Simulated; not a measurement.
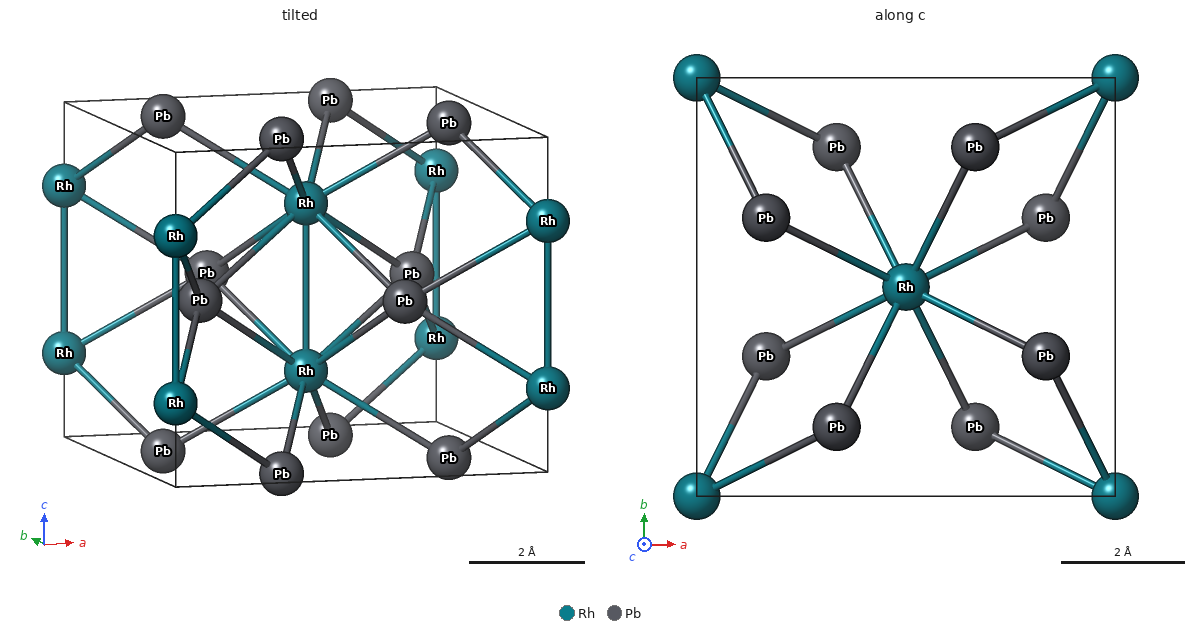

The crystal in a ball-and-stick representation, seen slightly off an axis and along the c axis. The wireframe shows the conventional unit cell. Cell: a = 6.81 Å, b = 6.81 Å, c = 5.92 Å, α = 90.00°, β = 90.00°, γ = 90.00°.

Provenance: a structure as deposited in the Crystallography Open Database. Earlier steps of the study may have refined or changed the cell and positions. The program was used for an electronic-structure calculation on it.

Q: Describe the arrangement of the atoms.

A: The structure is one of RhPb₂. Space group: I4/mcm (No. 140). Lattice: body-centred tetragonal. It has 12 atoms to the cell (4 Rh, 8 Pb). Taking every contact within bonding distance, one finds Rh 10 and Pb 5.

Calculation details: DFT PBE, scalar-relativistic, plane waves, PAW; a kinetic-energy cutoff of 420 eV, k-points about 0.18 Å⁻¹ apart, Gaussian smearing of 0.1 eV, no spin polarisation.

Q: Is it conducting or gapped at this level?

A: A metal: bands cross the Fermi level.

Q: State the Bader charges by element.

A: Rh -0.52 e; Pb +0.26 e.

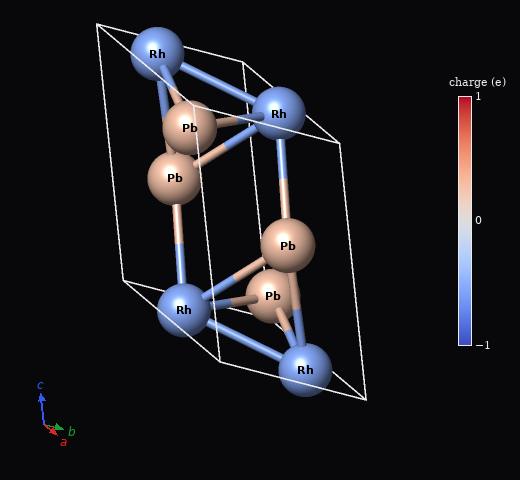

The atoms coloured by those charges. The run's cell of 6 atoms is drawn, so axes and origin can differ from the first picture.

Q: Is this an equilibrium geometry for the method given?

A: Yes. All forces vanish to within 0.01 eV/Å. The pressure is 0.0 GPa, close to zero.

Time and hardware: the PBE single point behind this (6 atoms in its input) took 2.5 min on one thread of Arm Neoverse V1. Launch command: `dft run input.yaml --threads 1 --pin off --max-ram 2560MiB --backend cpu --events-out ev --progress --plain --runs-dir out`. The host was shared, so the time is rough. The program was a development build.
